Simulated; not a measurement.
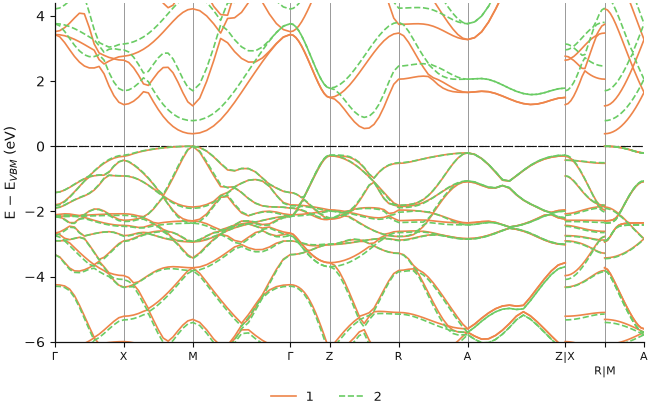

Band structures of PtS, space group P4_2/mmc (No. 131), 4 atoms in the cell (a = 3.494 Å, c = 6.116 Å (tetragonal axes)), by two methods on the same cell. Each is counted from its own valence-band top.

Question: Which curve is which? The methods: LDA, r2SCAN.

Answer: 1 is LDA; 2 is r2SCAN. LDA gives a gap of 0.38 eV along the path and r2SCAN gives a gap of 0.78 eV along the path.

Settings. LDA: built-in PAW, no spin polarisation, no spin-orbit coupling, 8×8×5 k mesh, 420 eV cutoff, Fermi-Dirac smearing of 0.05 eV. r2SCAN: built-in PAW, no spin polarisation, no spin-orbit coupling, 8×8×5 k mesh, 500 eV cutoff, Fermi-Dirac smearing of 0.05 eV.

The cell is at −0 GPa in r2SCAN and −6 GPa in LDA. Spin-orbit coupling is left out, which matters for Pt. The PAW data sets were made with another functional. LDA, GGA and most meta-GGA functionals understate gaps. The cell comes from a database of computed structures, and whether it is the stable form of this composition wasn't checked.

Wall-clock times with 4 atoms in the input: LDA band structure, 8.7 s on one thread of Intel Xeon at 2.3 GHz; r2SCAN band structure, 30 s on 2 threads of Intel Xeon at 2.5 GHz (Skylake/Cascade Lake). Each time covers all that its run computed. The hosts were shared with other jobs. The program was a development build.
